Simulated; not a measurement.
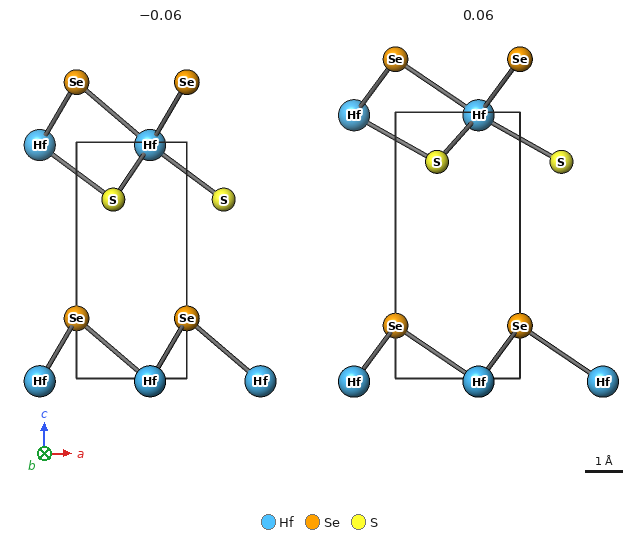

A crystal of HfSeS (set up in P3m1), under equal strain along all axes (cell held, atoms relaxed), with energies (extrapolated to zero smearing) counted from the relaxed crystal, which is the row at zero. The picture shows the first and the last member. Style: ball-and-stick. Shown: the cell of the calculation, along the b axis.

Computed with an electronic-structure code: DFT PBE, scalar-relativistic, plane waves, PAW. Settings: plane-wave cutoff 420 eV; k-point mesh 9 × 9 × 4; occupations gaussian; smearing width 0.02 eV; no spin polarisation; atoms relaxed in a fixed cell; force threshold 0.008 eV/Å.

```
strain  energy (meV/atom)  a (Å)  c (Å)
 −0.06              92.08  3.488  6.467
 −0.04              40.14  3.562  6.604
 −0.02               9.80  3.637  6.742
   0.0               0.00  3.711  6.879
  0.02                  ?      ?      ?
  0.04              31.78  3.859  7.155
  0.06              69.02  3.934  7.292
```

Q: One row is withheld. What does the calculation give there?

A: A parabola through three neighbouring rows (0.0, 0.04, 0.06) gives, with Lagrange weights, (0.3333)(0.00) + (1.0000)(31.78) + (−0.3333)(69.02) = 8.78 meV/atom. The calculation gives 8.09 meV/atom (a = 3.785 Å, c = 7.017 Å). The estimate is 0.69 meV/atom too high. From the first member to the last: Hf–Hf 3.488 → 3.934 Å, Hf–S 2.507 → 2.605 Å, Hf–Se 2.649 → 2.741 Å.

The whole series:

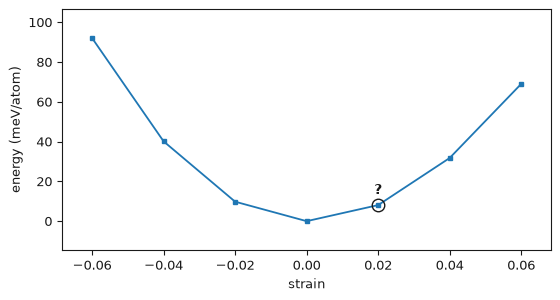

Wall time of the runs with 3 atoms in the input, where recorded: PBE single point, 11 s; PBE relaxation (6 runs), 48 to 78 s each. They ran on one thread (processor not recorded). Launch command: `dft run input.yaml --threads 1 --pin off --max-ram 1331MiB --backend cpu --events-out ev --progress --plain --runs-dir out`. Each time covers all that its run computed. The program was a development build.
